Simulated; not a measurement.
Structure data:

```cif
data_structure
_symmetry_space_group_name_H-M 'P 1'
_symmetry_Int_Tables_number 1
_cell_length_a 4.6274
_cell_length_b 4.6274
_cell_length_c 4.4117
_cell_angle_alpha 90.000
_cell_angle_beta 90.000
_cell_angle_gamma 90.000
_cell_volume 94.47
loop_
_atom_site_label
_atom_site_type_symbol
_atom_site_fract_x
_atom_site_fract_y
_atom_site_fract_z
_atom_site_occupancy
Sc1 Sc 0.00000 0.00000 0.00000 1
In1 In 0.00000 0.50000 0.50000 1
In2 In 0.50000 0.00000 0.50000 1
In3 In 0.50000 0.50000 0.00000 1
```

**What does this file describe?**

It has the composition ScIn₃. It belongs to space group P4/mmm (No. 123) and has a primitive tetragonal lattice. Atoms per cell: 4 (1 Sc, 3 In). The neighbours of Sc are twelve In in a cuboctahedral arrangement at 3.20 to 3.27 Å. Each In atom has eight In and four Sc in a cuboctahedral arrangement (3.20 to 3.27 Å to In, 3.20 to 3.27 Å to Sc) around it. The bonds build a three-dimensional framework.

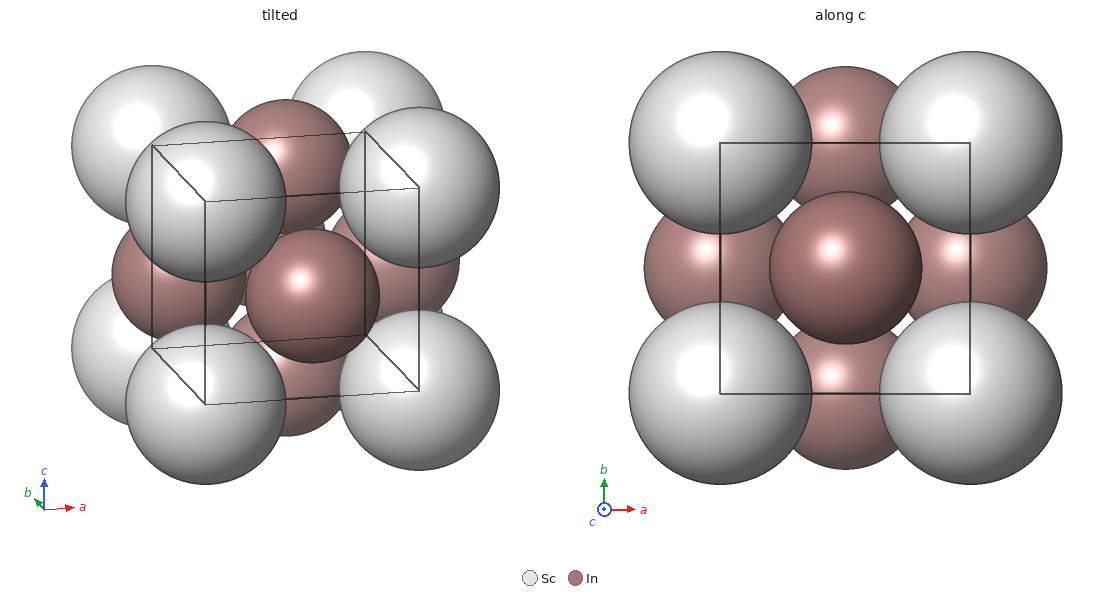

A space-filling rendering, viewed slightly off an axis and along the c axis. The conventional unit cell is drawn as a box.

The model was built from a structure based on an entry of the Crystallography Open Database. Later steps of the study changed the cell or its atoms. It was set up as input for a calculation with the program.

Cost: the r2SCAN cell relaxation behind this (4 atoms in its input) was stopped at its time limit after 7.8 min of wall time on one thread of Intel Xeon at 2.5 GHz (Skylake/Cascade Lake), with a peak memory of 1 GiB. Command: `dft run input.yaml --threads 1 --pin off --max-ram 2560MiB --backend cpu --events-out ev --progress --plain --runs-dir out`. The host was shared, so the time is rough. The program was a development build.
